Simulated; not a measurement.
System: BN, space group P6_3/mmc (No. 194).

The given structure:
```yaml
crystal:
  lattice:
    - [2.50399, 0.00000, 0.00000]
    - [-1.25200, 2.16852, 0.00000]
    - [0.00000, 0.00000, 6.66120]
  atoms:
    - { symbol: B, position: [0.33333, 0.66667, 0.25000] }
    - { symbol: B, position: [0.66667, 0.33333, 0.75000] }
    - { symbol: N, position: [0.33333, 0.66667, 0.75000] }
    - { symbol: N, position: [0.66667, 0.33333, 0.25000] }
```

Computed with an electronic-structure code: one atom of a crystal moved along a line, all else fixed, by plane-wave density functional theory with PAW datasets, free energies less that of the undisturbed cell; scalar-relativistic. Level: PBE, no spin polarisation.

- wave cutoff: 420 eV
- k mesh: 12×12×4
- occupations: Gaussian
- smearing width: 0.05 eV
- k shift: (0, 0, 0) (mesh steps)
- start: as given
- moved atom: 3
- direction: (−0.866, −0.5, 0) (Cartesian unit vector)

What does the calculation give for the energy change against displacement? The displacement takes the values −0.1000, −0.0667, −0.0333, 0.0000, 0.0167, 0.0333, 0.0500, 0.0667, 0.0833, 0.1000 Å.

The energy rises on both sides of the starting structure, which is therefore the lowest of these points. The energy change is 0.1865 eV/cell at displacement −0.1000 Å and 0.2305 eV/cell at 0.1000 Å; the lowest computed point is at displacement 0.0000 Å (0.0000 eV/cell). The harmonic force constant k (E = k x²/2 near the start) is 41.5 eV/Å².

```
displacement (Å)  energy change (eV/cell)
         -0.1000                   0.1865
         -0.0667                   0.0861
         -0.0333                   0.0222
          0.0000                   0.0000
          0.0167                   0.0059
          0.0333                   0.0238
          0.0500                   0.0547
          0.0667                   0.0990
          0.0833                   0.1571
          0.1000                   0.2305
```

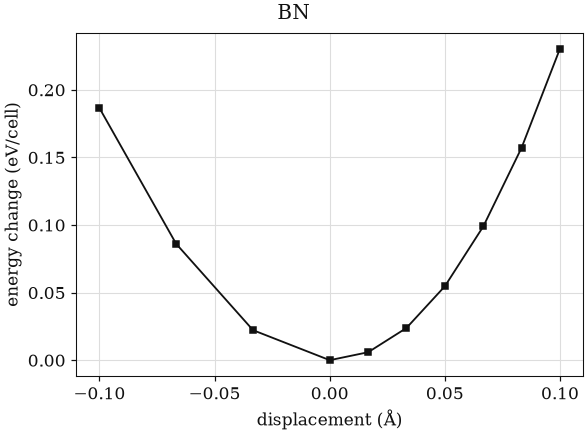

Limits of the calculation: reference crystal is not relaxed.

Timing: 10 of the runs behind this (PBE single point; inputs of 4 atoms) took 1.6 to 2.6 s of wall time each (median 2.5 s), on 1 to 2 threads of AMD EPYC 7R43 (Zen 3) or Arm Neoverse V2. Launch command of the longest: `dft run input.yaml --threads 2 --pin off --max-ram 5120MiB --backend cpu --events-out ev --progress --plain --runs-dir out`. The hosts were shared with other jobs. The program was a development build.
